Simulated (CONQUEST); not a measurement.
## Density-of-states run, with input and output: Li

The run: density-of-states run of Li (2 atoms in the cell). Method and program: Kohn-Sham DFT of a periodic cell, LDA, PseudoDojo NC LDA, no spin polarisation (CONQUEST 1.3).

The structure derives from an entry of the Crystallography Open Database. It belongs to a series of runs on one base structure; here: atoms of the box moved at random by about 0.05 A.

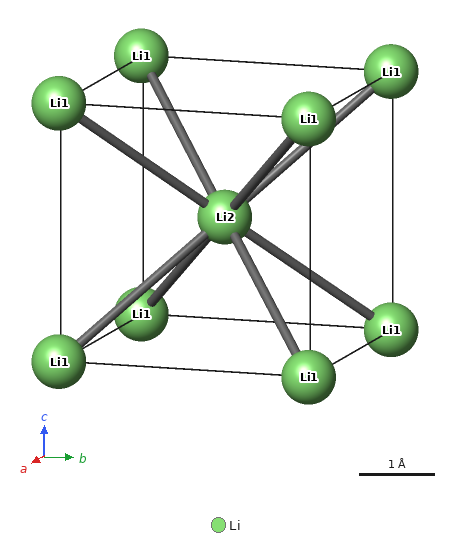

*The input geometry (ball-and-stick view of the cell of the calculation, seen slightly off an axis; atoms are numbered from 1 in the order of the input).*

Input file
```
IO.Title Li
IO.Coordinates coords.dat
IO.FractionalAtomicCoords T
IO.Iprint 2
IO.Iprint_init 1
General.NumberOfSpecies 1
General.PseudopotentialType hamann
AtomMove.TypeOfRun static
AtomMove.FullStress T
Grid.GridCutoff 80
DM.SolutionMethod diagon
Diag.MPMesh T
Diag.GammaCentred T
Diag.MPMeshX 6
Diag.MPMeshY 6
Diag.MPMeshZ 6
Diag.kT 0.00367493
minE.SCTolerance 1e-6
SC.MaxIters 100
IO.AtomChargeOutput T
IO.writeDOS T
IO.write_proj_DOS T
IO.DumpChargeDensity T
IO.DumpTotPot T
%block ChemicalSpeciesLabel
1 6.940 Li
%endblock
```

Machine: 1 thread of Intel Xeon (Granite Rapids), 192 GiB of memory available, shared host.

Command:
```bash
Conquest, then PostProcessCQ with the Process lines added to Conquest_input
```

The program's output
```
Simulation cell dimensions:     6.6316 a0 x     6.6316 a0 x     6.6316 a0

      Atomic coordinates (a0)
         Atom         X         Y         Z  Species
            1    0.0885    6.6135    0.0065        1
            2    3.2650    3.2453    3.2803        1

         Monkhorst-Pack mesh:   6 x   6 x   6 gamma-centred
        This calculation includes non-local pseudopotentials,
         with a maximum core radius of     10.20098956

    Job title: Li
    Job to be run: static calculation

    Ground state search:
      Support functions represented with PAO basis
      1:1 PAO to SF mapping
      Non-spin-polarised electrons
      Solving for the K matrix using diagonalisation
      Using Fermi-Dirac smearing

    Integration grid size:     32 x   32 x   32

    Integration grid spacing:  0.207 a0 x 0.207 a0 x 0.207 a0

    Number of species:  1
    --------------------------------------------------------
    |   #  mass (au)  Charge (e)  SF Rad (a0)  NSF  Label  |
    --------------------------------------------------------
    |   1      6.940       3.000       10.569    2  Li     |
    --------------------------------------------------------
          SCF tolerance:                 0.00000100
          SCF iterations:               100

    LibXC version:  6. 2. 2
    Using the LDA functional Slater exchange
    Using the LDA functional Perdew & Wang

           radial cut-off to be used is taken to be max PAO cut-off radius for this species:   10.200990

           greatest ang. mom. for making density from PAOs:  0
    Minimum blocs/proc is      512. Maximum blocs/proc is      512
    set_atom_dens: In set_atomic_density, electrons :       6.000000000000
 matrix_size & matrix_size_padH =            4           4

    Screened ion int: energy:      -7.060624886682 Ha

    new_SC_potl: Starting.  Tolerance:  0.10000E-05

    PulayMixSC: Starting Pulay mixing, A_up =  0.500 A_dn =  0.500
    PulayMixSC: Spin non-polarised calculation.
          Harris-Foulkes Energy            :       -14.181405037193816 Ha
          GroundState Energy (E-(1/2)TS)   :       -14.181921193664554 Ha
          Free Energy (E-TS)               :       -14.182437350135293 Ha
          DFT Total Energy                 :       -14.181326375161110 Ha
          Total number of electrons        :         6.000000000000033
    PulayMixSC: Pulay iteration     1 residual:              0.99991E-03
          Harris-Foulkes Energy            :       -14.181345945191953 Ha
          GroundState Energy (E-(1/2)TS)   :       -14.181862317764782 Ha
          Free Energy (E-TS)               :       -14.182378690337611 Ha
          DFT Total Energy                 :       -14.181327336713696 Ha
          Total number of electrons        :         5.999995002338363
    PulayMixSC: Pulay iteration     2 residual:              0.49400E-03
          Harris-Foulkes Energy            :       -14.181327733626221 Ha
          GroundState Energy (E-(1/2)TS)   :       -14.181844327512296 Ha
          Free Energy (E-TS)               :       -14.182360921398372 Ha
          DFT Total Energy                 :       -14.181327731564870 Ha
          Total number of electrons        :         5.999988916487069
    PulayMixSC: Pulay iteration     3 residual:              0.19397E-04
          Harris-Foulkes Energy            :       -14.181327669493612 Ha
          GroundState Energy (E-(1/2)TS)   :       -14.181844260161917 Ha
          Free Energy (E-TS)               :       -14.182360850830221 Ha
          DFT Total Energy                 :       -14.181327669493466 Ha
          Total number of electrons        :         5.999990747140303
    PulayMixSC: Pulay iteration     4 residual:              0.63480E-07
    PulayMixSC: Reached SCF tolerance of  0.63480E-07 after      4 iterations
      | Number of electrons      =         5.999991
      |* band energy as 2Tr[K.H] =        -8.139840494467053 Ha
      |  screened ion-ion energy =        -7.060624886682034 Ha
      |  Ha correction           =         0.039884079307486 Ha
      |  XC correction           =         0.979253640816491 Ha
      | GS Energy as E-(1/2)TS   =       -14.181844260161917 Ha
      | Free Energy as E-TS      =       -14.182360850830221 Ha
      |* Harris-Foulkes energy   =       -14.181327669493612 Ha
      |* DFT total energy        =       -14.181327669493466 Ha
      |  estimated accuracy      =        -0.000000000000146 Ha
    get_E_and_F: Change in energy during last step of electronic optimisation:  0.64133E-07

    BIBLIOGRAPHY: Please consider citing the following references in the conquest.bib file

    CONQUEST:         Bowler2002pt, Miyazaki2004, Nakata2020
    Basis:            Bowler2019
    DM:               Bowler:2006xr
    Pseudopotentials: Hamann2013, Bowler2019
    XC references from LibXC:
      P. A. M. Dirac.,  Math. Proc. Cambridge Philos. Soc. 26, 376 (1930)
```

File coords.dat
```
    6.6316158891     0.0000000000     0.0000000000
    0.0000000000     6.6316158891     0.0000000000
    0.0000000000     0.0000000000     6.6316158891
2
  0.0133420000  -0.0027390000   0.0009830000 1 T T T
  0.4923330000   0.4893750000   0.4946500000 1 T T T
```

File PostProcessCQ.log
```
CONQUEST charge density conversion and STM image simulation

D. R. Bowler (UCL) and A. Nakata (NIMS)

  Creating projected density of states (pDOS); also generating DOS

  Calculating density of states (DOS)
    Reading k-points from eigenvalues file, not setting from input file
    Fermi level:     -0.17578 Ha   (=    -4.783 eV)
  Reading bands between   -0.100E+13Ha and    0.100E+13Ha
  Bands     1 to     4 were written out by CONQUEST
  DOS lower limit set by user:     -0.77580 Ha
  DOS upper limit set by user:      0.22420 Ha
  Sigma set by user:     0.002000 Ha
  Dividing DOS into   501 bins of width     0.002032 Ha
 iDOS_low is    1.9999999995999944
  DOS between      -0.784 Ha and Ef integrates to        2.000 electrons
  DOS between      -0.784 Ha and       0.232 Ha integrates to        3.991 electrons

  Calculating projected density of states (DOS)
    Resolving in l
    Producing pDOS for all atoms in cell
  Opening block file: hilbert_make_blk.dat
  Original run on        1 processors
  Results of integrating pDOS between      -0.784 and       0.232 Ha (electrons per atom).
       Atom       Total        l=0        l=1        l=2
          1       1.000      1.000
          2       1.000      1.000
  Integrated pDOS:       2.000 electrons
```

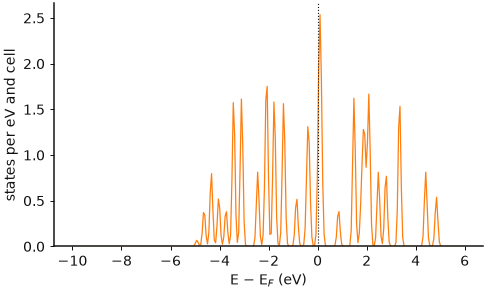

*Density of states from the levels on the mesh of the run, whose fine structure reflects that mesh, with energies from the Fermi level of the run.*

At the top of the window the curve may fall because the computed bands end.

Results in brief

- outcome: converged
- space group (tolerance 0.01 Å): C2/m (12)
- electrons treated: 6
- free energy: −385.9217 eV
- Fermi energy of the self-consistent step: −4.783 eV
- gap on the k-point mesh: none (metallic)
- wall time: 2.8 s
- peak memory: 0.1 GiB

Points of doubt noted for this run: small atomic basis.
